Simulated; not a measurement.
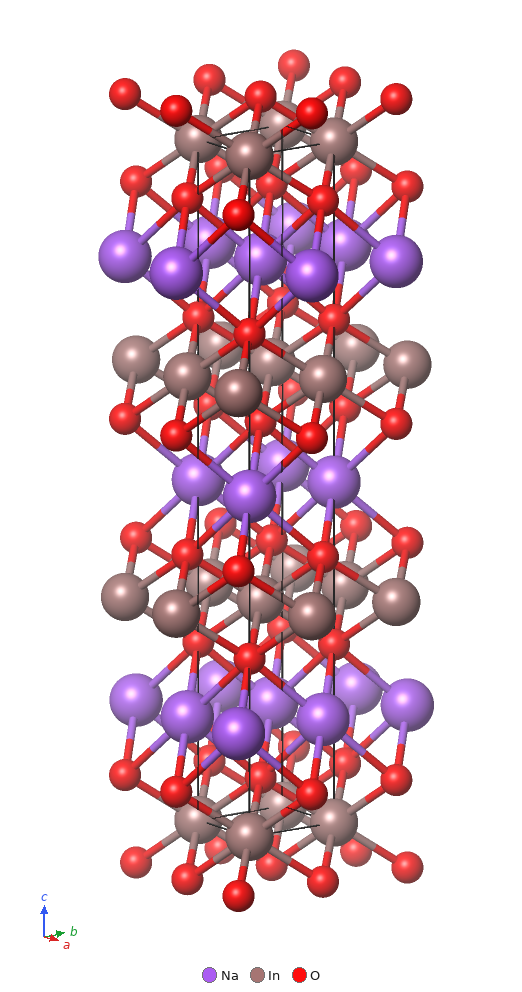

Drawn in the ball-and-stick manner and seen slightly off an axis. The lines enclose the conventional unit cell; boundary atoms appear with their images. Outside the box, the atoms bonded to those within are drawn.

The cell is given by a = 3.343 Å, b = 3.343 Å, c = 16.767 Å, α = 90.00°, β = 90.00°, γ = 120.00°.

Contacts drawn as bonds: In–O up to 2.70 Å, Na–O up to 3.02 Å (cut-off distances).

The composition is NaInO2.

> Which of the Bravais lattices applies?

Rhombohedral (trigonal R) lattice; the crystal system is trigonal.

> Give the space group.

R-3m (No. 166), with Na on 3b, In on 3a and O on 6c.

> To which structure type does it belong?

Α-NaFeO₂ type.

> Give the coordination environment of In.

Each In has six O in a distorted octahedral arrangement at about 2.3 Å.

The model was built from a structure listed in the Materials Project. The cell was then strained or its atoms displaced on purpose. A calculation with the program used it as input.

At this level of theory the cell isn't at rest (stretched, at -13 GPa and force components up to 0.7 eV/Å), so its distances can differ from those at equilibrium, the more so the softer the solid.

Cost: the LDA single point behind this (4 atoms in its input) took 17 s of wall time on one thread (processor not recorded). The program was a development build.
